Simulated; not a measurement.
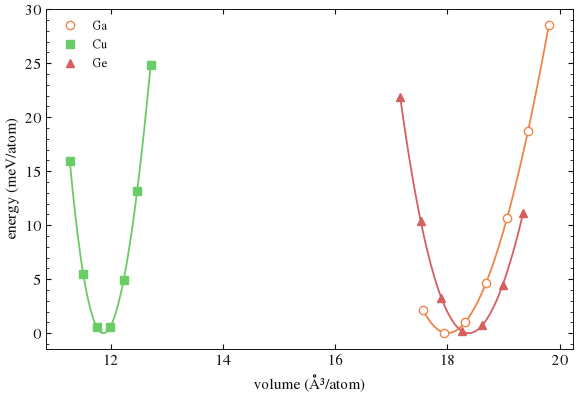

Energy against volume, with one curve for each element, for Cu, Ga and Ge (all in space group Cmcm (No. 63)).

Settings that differ: Ga: k mesh 10×10×8; Cu: k mesh 11×11×11; Ge: k mesh 10×10×6.

The fitted equilibrium volumes, smallest first, are Cu 11.872, Ga 18.001, Ge 18.380 Å³/atom. The fitted bulk moduli, smallest first, are Ga 61.6, Ge 76.6, Cu 153.0 GPa.

Method: all-electron LAPW DFT, no spin polarisation; energies at scaled volumes of the given cell, shape and fractions fixed, counted from the fit's minimum, third-order Birch-Murnaghan fit. Level: PBEsol.

| setting | value |
| --- | --- |
| occupations | Fermi–Dirac |
| smearing width | 0.05 eV |
| potentials | all electron LAPW, scalar relativistic |

Caveats: the atomic fractions, and in a volume scan the shape, are frozen while scaling, which makes layered, chain and framework solids too stiff.

Cost: 3 timed runs behind this (PBEsol equation of state; inputs of 2 atoms) took 1.9 to 5.8 min of wall time each, on one thread of various AMD EPYC and Arm Neoverse processors. The hosts were shared, and the program was a development build.
